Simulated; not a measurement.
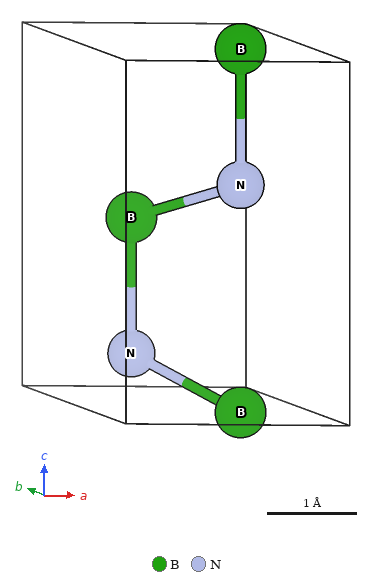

Lattice vibrations of a crystal of BN relaxed at 11 GPa, space group P6₃mc (No. 186), at the zone centre. The picture is a ball-and-stick view of the cell of the calculation, seen slightly off an axis.

Theory: DFT PBE, scalar-relativistic, plane waves, PAW.

The input:
```yaml
crystal:
  lattice:
    - [2.5305476497, 0.0, 0.0]
    - [-1.2652738249, 2.1915185502, 0.0]
    - [0.0, 0.0, 4.1856537494]
  atoms:
    - { symbol: B, position: [0.6666666667, 0.3333333333, 0.9997017212] }
    - { symbol: B, position: [0.3333333333, 0.6666666667, 0.4997017212] }
    - { symbol: "N", position: [0.6666666667, 0.3333333333, 0.6252982788] }
    - { symbol: "N", position: [0.3333333333, 0.6666666667, 0.1252982788] }
basis:
  ecutwfc: 420
kpoints:
  mp_grid: { grid: [12, 12, 6] }
hamiltonian:
  xc: pbe
scf:
  occupations: { method: fixed }
output:
  eigenvalues: true
phonons:
  method: dfpt
  dielectric: true
  rigid_motions: translations
  eigenvectors: true
```

Launched with:
```bash
dft run input.yaml --threads 1 --pin off --max-ram 3072MiB --backend cpu --events-out ev --progress --plain --runs-dir out
```

Frequencies are those without the non-analytic (LO–TO) term.

**Give the spectrum at this point.**

The calculation's cell holds 4 atoms, so there are 9 optical modes, in 6 levels. The optical modes span 2E₂ + 2B₁ + A₁ + E₁. No level is unstable.

```
level  symmetry  frequency (cm⁻¹)                    activity
    1        E₂               474                Raman-active
    2        E₂               979                Raman-active
    3        B₁               988                      silent
    4        A₁              1044  infrared- and Raman-active
    5        E₁              1076  infrared- and Raman-active
    6        B₁              1130                      silent
```

The displacement patterns (one member of each degenerate set):

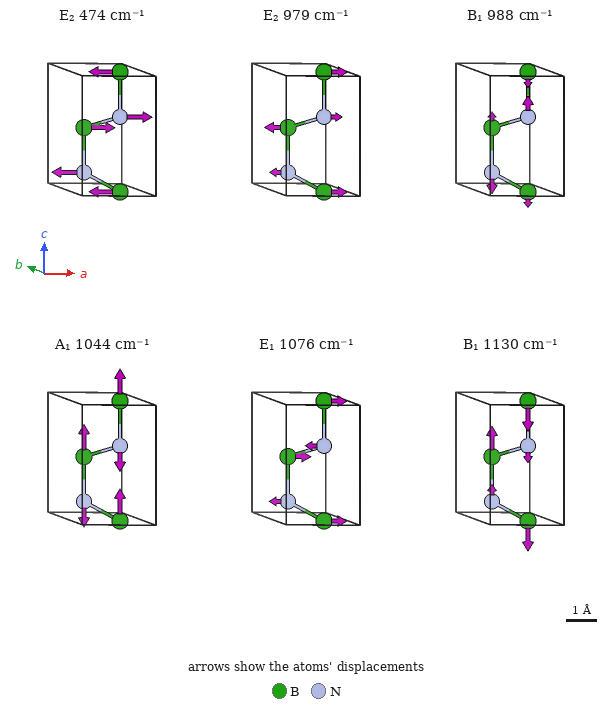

Run time: the PBE phonon run behind this needed 59 s (wall time) on one thread of AMD EPYC 7R43 (Zen 3), with a peak memory of 0.67 GiB. The host was shared, so the time is rough. The program was a development build.
